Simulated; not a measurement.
Read the following structure.

```cif
data_structure
_symmetry_space_group_name_H-M 'I m -3 m'
_symmetry_Int_Tables_number 229
_cell_length_a 3.2579
_cell_length_b 3.2579
_cell_length_c 3.2579
_cell_angle_alpha 90.000
_cell_angle_beta 90.000
_cell_angle_gamma 90.000
_cell_volume 34.58
loop_
_atom_site_label
_atom_site_type_symbol
_atom_site_symmetry_multiplicity
_atom_site_Wyckoff_symbol
_atom_site_fract_x
_atom_site_fract_y
_atom_site_fract_z
_atom_site_occupancy
Ta1 Ta 2 a 0.00000 0.00000 0.00000 1
```

**Give a crystallographic description of this input.**

The element is tantalum. Space group: Im-3m (No. 229). Lattice: body-centred cubic. Prototype: body-centred cubic (W type). The cell holds two atoms. Each Ta has eight Ta in a cubic arrangement at 2.82 Å. Not all metal-metal contacts are counted. The bonds build a three-dimensional framework.

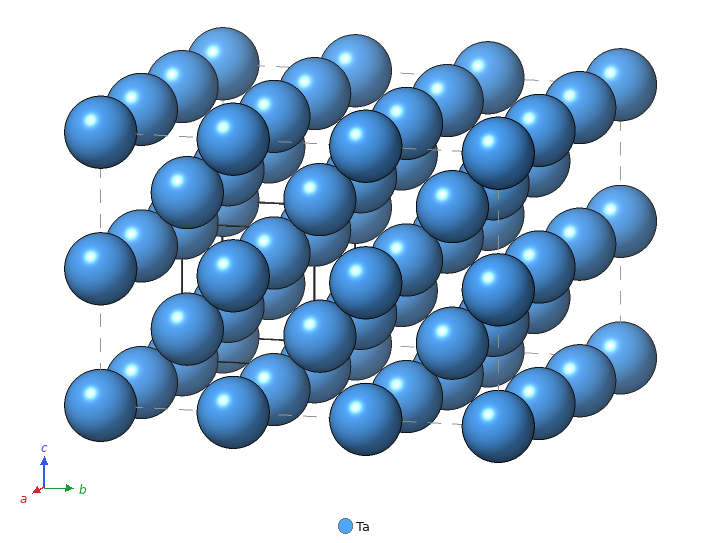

This spheres-only model is shown slightly off an axis. The structure is repeated 3×3×2 times; solid lines mark one conventional unit cell. Colours: tantalum blue.

Origin of the cell: a structure as deposited in the Crystallography Open Database. The cell was then strained or its atoms displaced on purpose. The program was used for an electronic-structure calculation on it.

At this level of theory the cell isn't at rest (compressed, at 5 GPa), so its distances can differ from those at equilibrium, the more so the softer the solid.

The run behind this needed 2.7 s of wall time on one thread of Arm Neoverse V2, with a peak memory of 0.34 GiB. The command was `dft run input.yaml --threads 1 --pin off --max-ram 3072MiB --backend cpu --events-out ev --progress --plain --runs-dir out`. The host was shared with other jobs. The program was a development build.
